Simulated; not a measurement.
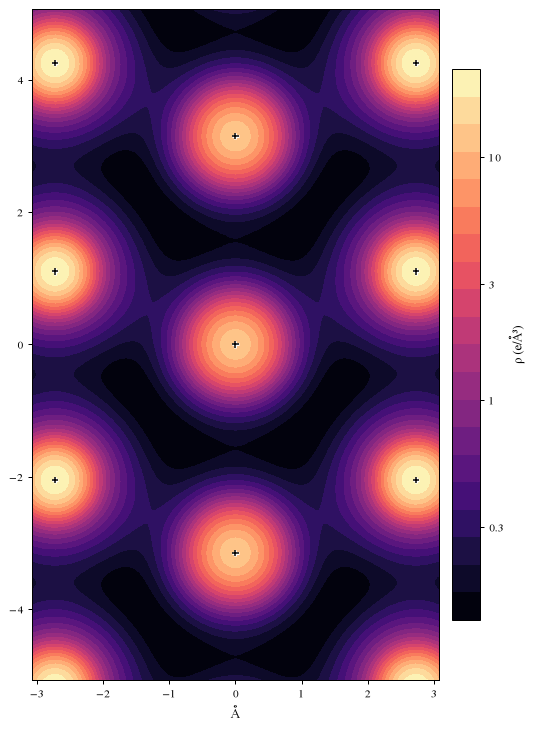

The valence electron density on a plane through atoms (crosses mark nuclei in the plane).

Computed with DFT PBE, spin-orbit coupling, plane waves, PAW.

Candidates:
A. InSb, a = 5.46 Å, b = 5.46 Å, c = 3.15 Å, α = 90.00°, β = 90.00°, γ = 90.00°. Space group Pmmn; started from the InSb prototype; computed pressure about 13 GPa in this cell.
B. HfSiSe, a = 3.60 Å, b = 3.60 Å, c = 8.46 Å, α = 90.00°, β = 90.00°, γ = 90.00°. Space group P4/nmm; started from the PbFCl prototype.
C. InTe, a = 5.77 Å, b = 5.77 Å, c = 5.77 Å, α = 90.00°, β = 90.00°, γ = 90.00°. Space group Fm-3m; started from the InTe prototype; computed pressure about 19 GPa in this cell.

Which candidate gave the map?

Candidate A: InSb on the (100) plane of the standardised cell, which holds In and Sb. In–Sb (2.94 Å): ρ at the midpoint is about 0.28 e/Å³. Sb–Sb (3.15 Å): ρ is about 0.22 e/Å³ halfway.

Timing: 3 timed runs behind this (PBE single point with spin-orbit coupling) took 20 to 61 s of wall time each, on 4 to 8 threads of Intel Xeon Platinum 8259CL (Skylake/Cascade Lake) or Intel Xeon Platinum 8488C (Sapphire Rapids). Shared hosts; development build.
